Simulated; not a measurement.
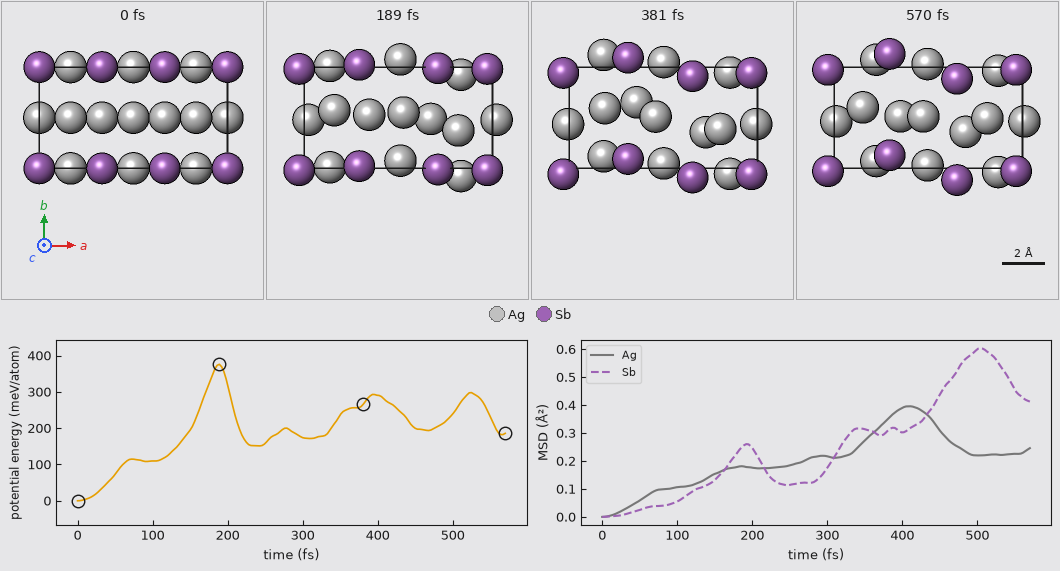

Molecular dynamics of a 12-atom cell of Ag$_{3}$Sb (set up in Pmm2), 570 fs long. The cell was cut from the crystal with space group Pmm2. Frames and the history of the run. The picture is a spheres-only view of the simulation cell, seen along the c axis.

The calculation used an electronic-structure code, DFT PBE, scalar-relativistic, plane waves, PAW. Set-up: plane-wave cutoff 420 eV; k-point mesh 1 × 2 × 2; Fermi-Dirac smearing 0.17 eV; volume 1.05 times that of the reference cell; Langevin thermostat (NVT); set temperature 2000 K; time step 3 fs; friction 0.02 per fs.

Q: What do the frames and curves show?

A: Over the second half the temperature averages 1977 K (spread ±493 K). The potential energy in the second half lies on average 231 meV per atom above the first frame. Root-mean-square distances from the starting positions over the second half, with the common drift of all atoms taken out: Sb 0.62 Å, Ag 0.52 Å. Against the typical shortest distance between atoms in the first frame, about 3.0 Å these are large excursions, but over 570 fs one can't yet tell strong vibration from the start of diffusion.

Limits of the set-up: the k-point mesh may be coarse for a cell with partly filled bands.

A run of the PBE dynamics calculation behind this (12 atoms in its input) needed 12 min of wall time on one thread of Arm Neoverse V1. The command was `dft run input.yaml --threads 1 --pin off --max-ram 3072MiB --backend cpu --events-out ev --progress --plain --runs-dir out`. The host was shared, and the program was a development build.
